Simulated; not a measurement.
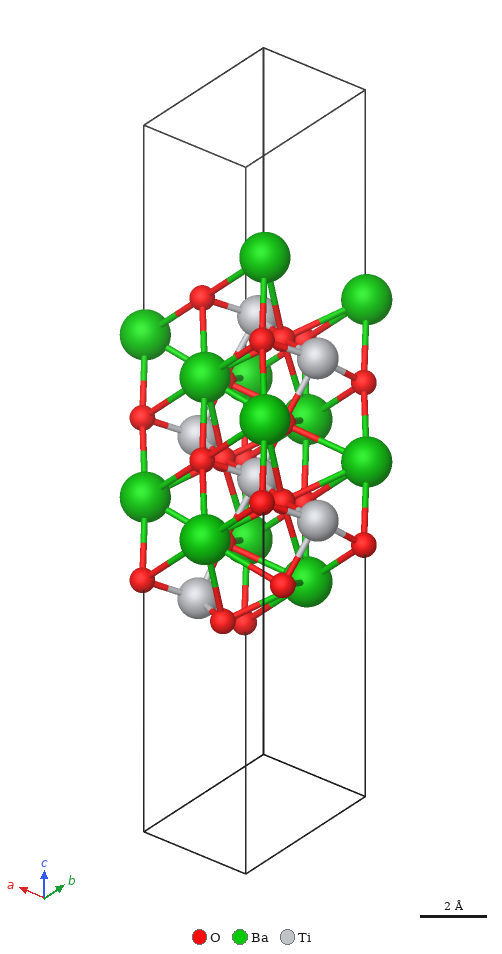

View from a general direction, drawn as a ball-and-stick model. The frame is the simulation cell; atoms at its boundary are shown with their periodic copies. Cell: a = 3.972 Å, b = 5.832 Å, c = 25.165 Å, α = 90.00°, β = 90.00°, γ = 90.00°.

Describe the crystal.

The compound is BaTiO3. One cell contains 4 Ba, 4 Ti, 12 O, 20 atoms in all. The coordination, counted out to bonding distance, is Ba 7 to 12 (mean 10.5), Ti 4 to 6 (mean 5.5) and O 3 to 6 (mean 5.3).

Its origin is a structure as deposited in the Crystallography Open Database, from which, or from its relaxed cell, a slab was cut. Earlier steps of the study, as a rule a relaxation of our own, may have changed the cell and positions, so they can lie some per cent off the listed ones. An electronic-structure calculation with the program was run on it.

At this level of theory the run's own cell isn't at rest (force components up to 3.3 eV/Å), so its distances can differ from those at equilibrium, the more so the softer the solid.

The PBE single point behind this (20 atoms in its input) needed 78 s on 2 threads of Arm Neoverse V2, with a peak memory of 1.5 GiB. Launch command: `dft run input.yaml --threads 2 --pin off --max-ram 5120MiB --backend cpu --events-out ev --progress --plain --runs-dir out`. The host was shared, so the time is rough. The program was a development build.
